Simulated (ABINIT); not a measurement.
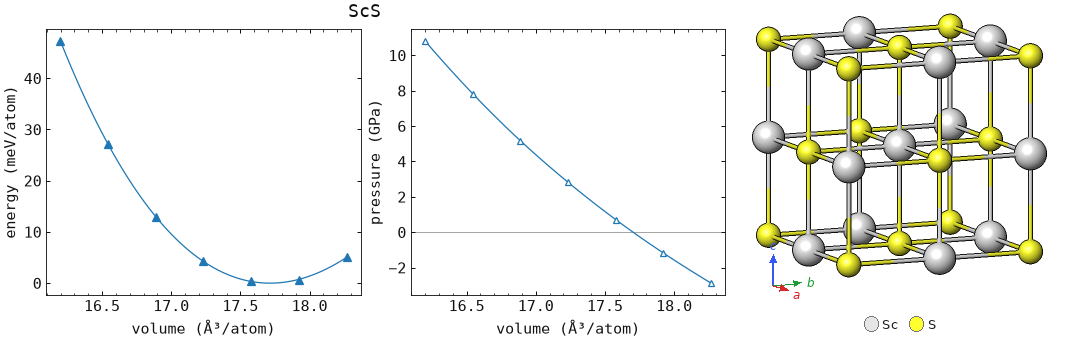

The plot gives the computed energy and pressure against volume for ScS, space group Fm-3m (No. 225). The conventional cell is drawn beside the plot.

Starting cell:
```cif
data_structure
_symmetry_space_group_name_H-M 'P 1'
_symmetry_Int_Tables_number 1
_cell_length_a 3.6529
_cell_length_b 3.6529
_cell_length_c 3.6529
_cell_angle_alpha 60.000
_cell_angle_beta 60.000
_cell_angle_gamma 60.000
_cell_volume 34.47
loop_
_atom_site_label
_atom_site_type_symbol
_atom_site_fract_x
_atom_site_fract_y
_atom_site_fract_z
_atom_site_occupancy
Sc1 Sc 0.50000 0.50000 0.50000 1
S1 S 0.00000 0.00000 0.00000 1
```

Computed with ABINIT 10.8.3: plane-wave DFT, no spin polarisation; energies at scaled volumes of the given cell, shape and fractions fixed, counted from the fit's minimum, third-order Birch-Murnaghan fit. Level: BLYP with D2.

```json
{"setting": "k mesh", "value": "9×9×9"}
{"setting": "occupations", "value": "Fermi–Dirac"}
{"setting": "smearing width", "value": "0.05 eV"}
{"setting": "potentials", "value": "JTH PAW PBE v2.0"}
{"setting": "wave cutoff", "value": "544.2 eV"}
{"setting": "program settings", "value": "ecut fine grid 1088.46 eV"}
```

> Give the fitted equation-of-state parameters.

A third-order Birch–Murnaghan fit gives V0 = 17.71 Å³/atom, B0 = 98.9 GPa and B′ = 4.7.

> Read off the course of the pressure.

It falls from 10.81 GPa at volume 16.20 Å³/atom to −2.88 GPa at 18.27 Å³/atom, and changes sign near 17.71 Å³/atom.

Note: pressures at fixed basis lie under the slope of the energies.

The computed values:

```json
{"volume (Å³/atom)": "16.20", "energy (meV/atom)": "47.26", "pressure (GPa)": "10.81"}
{"volume (Å³/atom)": "16.54", "energy (meV/atom)": "27.08", "pressure (GPa)": "7.83"}
{"volume (Å³/atom)": "16.89", "energy (meV/atom)": "12.95", "pressure (GPa)": "5.17"}
{"volume (Å³/atom)": "17.23", "energy (meV/atom)": "4.25", "pressure (GPa)": "2.82"}
{"volume (Å³/atom)": "17.58", "energy (meV/atom)": "0.35", "pressure (GPa)": "0.71"}
{"volume (Å³/atom)": "17.92", "energy (meV/atom)": "0.70", "pressure (GPa)": "-1.18"}
{"volume (Å³/atom)": "18.27", "energy (meV/atom)": "5.06", "pressure (GPa)": "-2.88"}
```

Timing: the BLYP+D2 equation of state behind this (2 atoms in its input) took 95 s on one thread of Arm Neoverse V2. Command: `abinit run.abi > log 2>&1`. The host was shared, so the time is rough.
